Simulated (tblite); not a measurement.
## Single-point calculation of AuCl

- system: AuCl (I4₁/amd, 8 atoms in the cell)
- method: GFN2-xTB tight binding on a periodic cluster of cells at the zone centre (tblite 0.8.0)

The structure derives from a Materials Project entry. The geometry comes from this level: r2scan-rvv10.

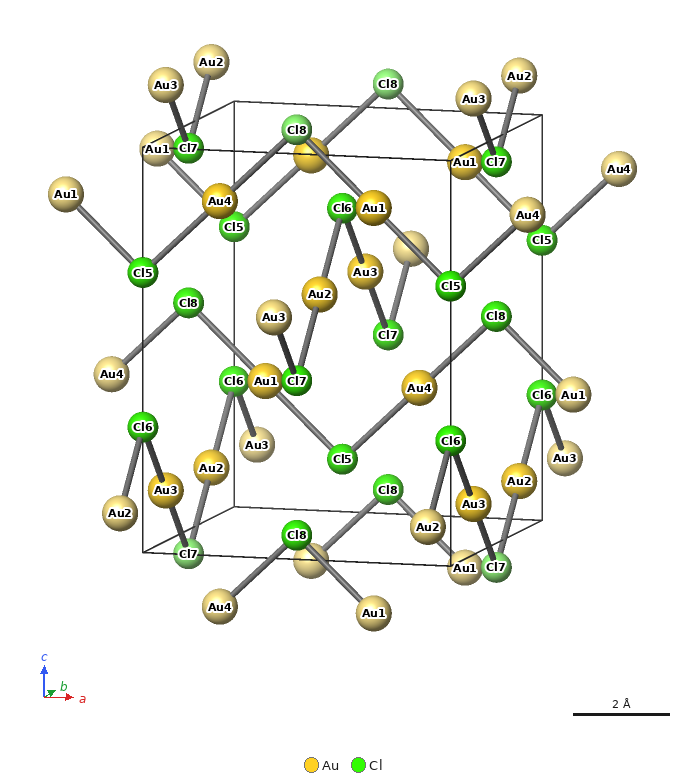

*The input geometry (ball-and-stick view of the cell 2 times as large as that of the calculation, set on its symmetry axes, seen slightly off an axis; neighbours outside the cell are drawn fainter; atoms are numbered from 1 in the order of the input). An atom can appear more than once, as a periodic image.*

Near neighbours in the periodic cell (some may lie outside the picture): Au has 2 Cl at 2.31 Å; Cl has 2 Au at 2.31 Å.

Input:
```python
import json
from ase import Atoms
from ase.build import make_supercell
from ase.units import Bohr, GPa, Hartree
from tblite.interface import Calculator

atoms = Atoms(['Au', 'Au', 'Au', 'Au', 'Cl', 'Cl', 'Cl', 'Cl'],
              cell=[[-3.36185036, 3.36185036, 4.29357101], [3.36185036, -3.36185036, 4.29357101], [3.36185036, 3.36185036, -4.29357101]],
              scaled_positions=[[0.875, 0.625, 0.75], [0.875, 0.125, 0.75], [0.375, 0.125, 0.25], [0.875, 0.125, 0.25], [0.690633441, 0.690633441, 0.0], [0.309366559, 0.309366559, 0.0], [0.440633441, 0.940633441, 0.5], [0.059366559, 0.559366559, 0.5]],
              pbc=True)
cluster = make_supercell(atoms, [[0, 2, 2], [2, 0, 2], [1, 1, 0]])
calc = Calculator('GFN2-xTB', cluster.numbers, cluster.positions / Bohr, lattice=cluster.cell[:] / Bohr, periodic=cluster.pbc)
calc.set('temperature', 0.02 / Hartree)
calc.set('max-iter', 150)
res = calc.singlepoint()
levels = res.get('orbital-energies') * Hartree
nv = round(res.get('orbital-occupations').sum() / 2)
cells = len(cluster) // len(atoms)
out = {'energy_per_cell': res.get('energy') * Hartree / cells, 'homo': levels[nv - 1], 'lumo': levels[nv],
       'stress': (-res.get('virial') * Hartree / cluster.get_volume() / GPa).tolist(), 'charges': res.get('charges')[:len(atoms)].tolist(), 'electrons': 2 * nv / cells}
json.dump(out, open('results.json', 'w'))
for key, value in out.items():
    print(key, value)
```

Machine: 1 thread of Arm Neoverse V2, 24 GiB of memory available, shared host.

Run as:
```bash
python run.py
```

Log:
```
------------------------------------------------------------
  cycle        total energy    energy error   density error
------------------------------------------------------------
      1     -270.4914178242  -2.7069702E+02   2.4476300E-01
      2     -271.5226560674  -1.0312382E+00   1.4426964E-01
      3     -271.6046733143  -8.2017247E-02   1.0755323E-01
      4     -271.6119851484  -7.3118341E-03   6.1980603E-03
      5     -271.6122867804  -3.0163201E-04   5.3788085E-03
      6     -271.6126460620  -3.5928164E-04   2.9328855E-03
      7     -271.6128185077  -1.7244563E-04   7.3952442E-04
      8     -271.6128210718  -2.5641687E-06   8.3710884E-05
      9     -271.6128211434  -7.1522209E-08   8.9694411E-06
------------------------------------------------------------

 total:                                   3.126 sec
energy_per_cell -923.8701656624637
homo -9.484892642301004
lumo -6.3532218809696435
stress [[0.23163310875573417, -2.7660880323611285e-07, 1.057790763224401e-06], [-2.7660880323565556e-07, 0.2316331087557438, -1.0577907628725126e-06], [1.0577907632451007e-06, -1.057790762856541e-06, 1.5941229465461157]]
charges [0.28139295683605353, 0.28138868509384246, 0.2813870127330683, 0.2813871779323662, -0.2813871230762907, -0.2813871230762894, -0.28139020328180087, -0.28138906371063027]
electrons 72.0
```

Key numbers:

| quantity | value |
| --- | --- |
| outcome | converged |
| space group (tolerance 0.01 Å) | I4₁/amd (141) |
| electrons treated | 72 |
| total energy | −923.8702 eV |
| band gap | 3.13 eV |
| pressure | 0.69 GPa |
| wall time | 3.7 s |
| peak memory | 0.14 GiB |
